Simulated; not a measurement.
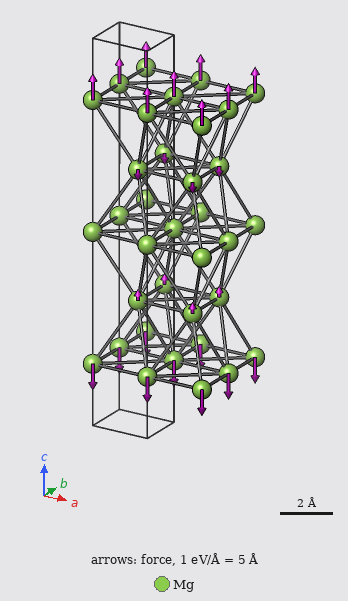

Starting geometry of crystalline Mg (set up in P-6m2) (coarse preliminary run) with the computed forces as purple arrows. A ball-and-stick model of the cell of the calculation, repeated 2 × 2 × 1 with one cell outlined, seen slightly off an axis.

Case: 2 of 2 Li taken out, relaxed.

Method: DFT PBE, scalar-relativistic, plane waves, PAW.

The input:
```yaml
crystal:
  lattice:
    - [3.1844317328, 0.0, 0.0]
    - [-1.5922158664, 2.7577987773, 0.0]
    - [0.0, 0.0, 15.230707159]
  atoms:
    - { symbol: Mg, position: [0.0, 0.0, 0.8405915368] }
    - { symbol: Mg, position: [0.6666666667, 0.3333333333, 0.6693208084] }
    - { symbol: Mg, position: [0.0, 0.0, 0.5] }
    - { symbol: Mg, position: [0.6666666667, 0.3333333333, 0.3306791916] }
    - { symbol: Mg, position: [0.0, 0.0, 0.1594084632] }
basis:
  ecutwfc: 420
kpoints:
  mp_grid: { grid: [6, 6, 2] }
hamiltonian:
  xc: pbe
scf:
  occupations: { method: gaussian, width: 0.1 }
output:
  forces: true
  stress: true
  eigenvalues: true
relax:
  adjacent_minimum: "off"
  f_tol: 0.0325
  max_steps: 70
  cell: { stress_tol: 0.24 }
```

Launched with:
```bash
dft run input.yaml --threads 2 --pin off --max-ram 5120MiB --backend cpu --events-out ev --progress --plain --runs-dir out
```

Question: What follows when this structure is relaxed?

Answer: It isn't relaxed: the largest force vector, on Mg atoms, is 0.21 eV/Å. The final displacements follow the starting forces only in part (cosine between the two patterns 0.65). The energy falls by 47.2 meV per atom in 7 accepted moves (10 points after the start). The largest force component goes from 0.21 to 0.0025 eV/Å. The pressure goes from −0.23 to −0.02 GPa. The line search rejected the trial steps at points 6, 8 of the run, counted from 0. At 1 point the geometry stayed and the basis and grid were re-selected for the new cell (energy shift of 0.1 meV per atom at most each time). The largest moves relative to the cell, 0.62 Å, are those of Mg1 and Mg5. Mg1 goes along +c. The volume changes by −11.7 %, with a = b 3.184 → 3.166 Å (−0.6 %), c 15.231 → 13.616 Å (−10.6 %). Some distances before and after: Mg1–Mg5 4.856 → 3.105 Å, Mg1–Mg2 3.191 → 3.227 Å, Mg1–Mg1 3.184 → 3.166 Å, Mg2–Mg3 3.167 → 3.174 Å. New near contacts form: Mg1–Mg5 (4.86 → 3.11 Å). The space group stays P-6m2 (No. 187). Cost: 14 s on 2 threads of AMD EPYC 9R14 (Zen 4), on a shared host, peak memory 0.4 GiB.
